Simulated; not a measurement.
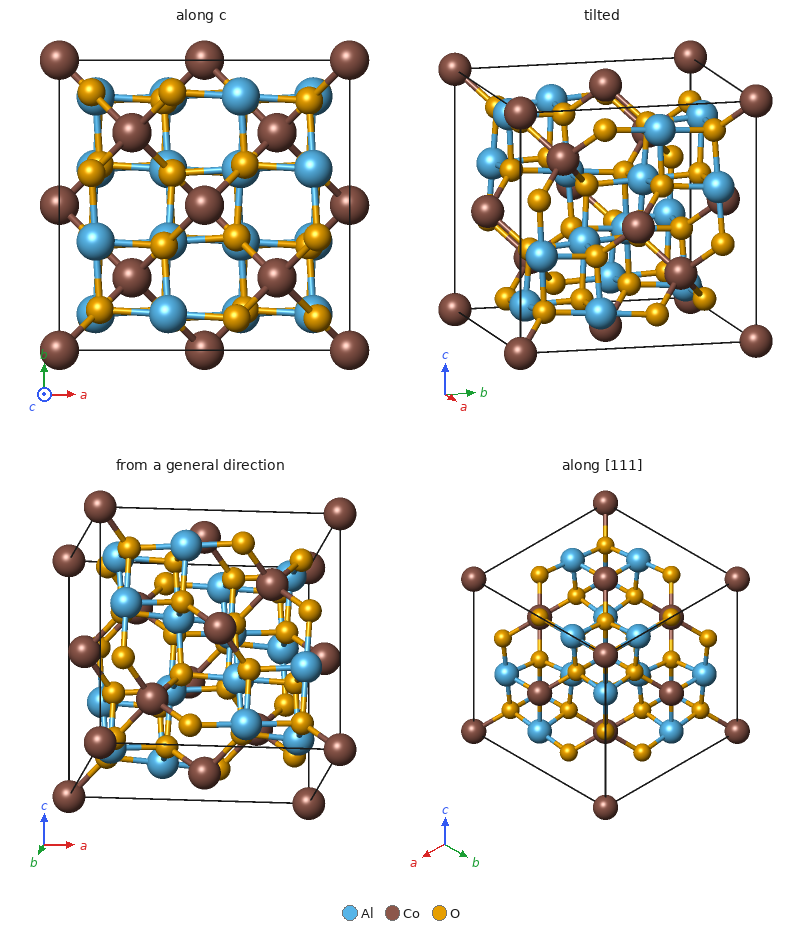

Structure drawing (ball-and-stick), viewed along the c axis, slightly off an axis, from a general direction and along [111]. Thin lines show the conventional unit cell, with boundary atoms drawn in all their periodic places.

Counted as bonded: Al–O up to 2.41 Å, Co–O up to 2.46 Å (cut-off distances).

The composition is Al2CoO4.

Question: Which prototype does it follow?

Answer: Spinel.

Question: How many neighbours does Al have, and of what kind?

Answer: Each Al has six O in a distorted octahedral arrangement.

Question: Which atoms are bonded to Co?

Answer: Four O in a tetrahedral arrangement.

Question: Does the bonding give isolated units, chains, sheets or a framework?

Answer: The bonds build a three-dimensional framework.

The structure comes from a structure listed in the Materials Project. Earlier steps of the study may have refined or changed the cell and positions. It was run through an electronic-structure code as a DFT input.

At this level of theory the cell isn't at rest (compressed, at 7 GPa), so its distances can differ from those at equilibrium, the more so the softer the solid.

The run behind this (14 atoms in its input) needed 6.7 s of wall time on 4 threads of Intel Xeon 6975P-C (Granite Rapids), with a peak memory of 0.76 GiB. The command was `dft run input.yaml --threads 4 --pin off --max-ram 8192MiB --backend cpu --events-out ev --progress --plain --runs-dir out`. The host was shared, so the time is rough. The program was a development build.
